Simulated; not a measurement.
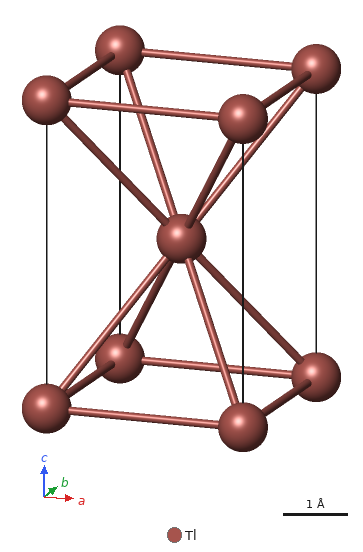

Reference structure: a symmetric starting cell of Tl (made from another compound by putting Tl in place of In). A ball-and-stick model of the conventional cell (2 times the calculation's cell), seen slightly off an axis. Lengths and directions refer to the drawn axes.

Computed with DFT PBEsol, scalar-relativistic, plane waves, PAW. Set-up: plane-wave cutoff 420 eV; k-point mesh 18 × 18 × 18; occupations gaussian; smearing width 0.1 eV; no spin polarisation.

Change: All lengths are scaled by −0.9 % (volume −2.7 %), the atoms keeping their fractional coordinates. No relaxation follows. The starting cell wasn't computed here and needn't be at equilibrium, so the pressure needn't be due to the change alone.

Input file:
```yaml
crystal:
  lattice:
    - [-1.631695286, 1.631695286, 2.4823863437]
    - [1.631695286, -1.631695286, 2.4823863437]
    - [1.631695286, 1.631695286, -2.4823863437]
  atoms:
    - { symbol: Tl, position: [0.0, 0.0, 0.0] }
basis:
  ecutwfc: 420
kpoints:
  mp_grid: { grid: [18, 18, 18] }
hamiltonian:
  xc: pbesol
scf:
  occupations: { method: gaussian, width: 0.1 }
output:
  forces: true
  stress: true
  eigenvalues: true
```

What does the calculation give for the changed structure?

Answer. The pressure is 3.1 GPa (not all of it need come from the change, since the unchanged cell can be under pressure at this level too). The principal stresses (compression positive) are 2.8 GPa along c and 3.3 GPa across it. All forces vanish by symmetry. Among the bonded contacts that change: Tl–Tl 3.421 → 3.389 Å, Tl–Tl 3.294 → 3.263 Å. The space group stays I4/mmm (No. 139).

Run time: the PBEsol single point behind this took 7.9 s (wall time) on one thread (processor not recorded). The program was a development build.
